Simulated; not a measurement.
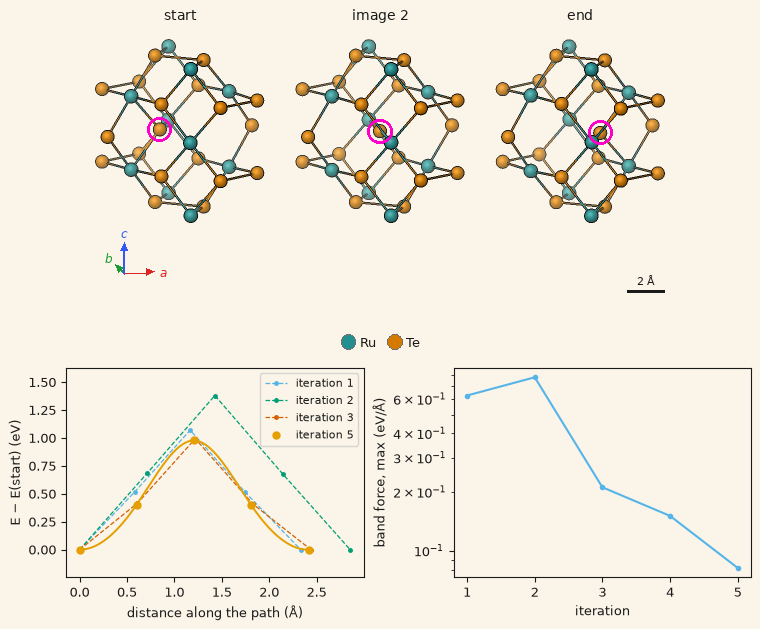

NEB run on a defect cell of composition Te$_{15}$Ru$_{8}$ with a Te vacancy (23 atoms in the cell). Images are numbered from 0 (start) to 4 (end). The plot follows the band through its iterations. A ball-and-stick model of the atoms within 5.4 Å of the middle of the path, seen slightly off an axis. The moving atom is ringed, with any periodic copies. Bonds to atoms that aren't drawn are left out.

Theory: DFT, PAW plane waves, PBE. Run with plane-wave cutoff 420 eV; k-point mesh 2 × 2 × 2; Fermi-Dirac smearing 0.1 eV; 3 movable images; climbing image; force threshold 0.1 eV/Å; iteration limit 40.

Question: How did the profile develop, and is the result final?

Answer: The run is converged, with reservations. The band converged in 5 iterations. The largest component of the band force went from 0.63 to 0.082 eV/Å. The climbing image converged on the top of the path. Its curvatures weren't checked. The force threshold of 0.1 eV/Å is loose, so the barrier is approximate. The first iteration put the highest image at 1.07 eV. The two ends have the same energy, and the highest point, image 2, lies 0.98 eV above the start.

Limits of the set-up: the k-point mesh may be coarse for a cell with partly filled bands; the periodic images lie only 6.4 Å apart, so the values are limited by the cell's size.

The run took 10 min on 4 threads of Arm Neoverse V2, with other jobs on the host, peak memory 4.2 GiB.
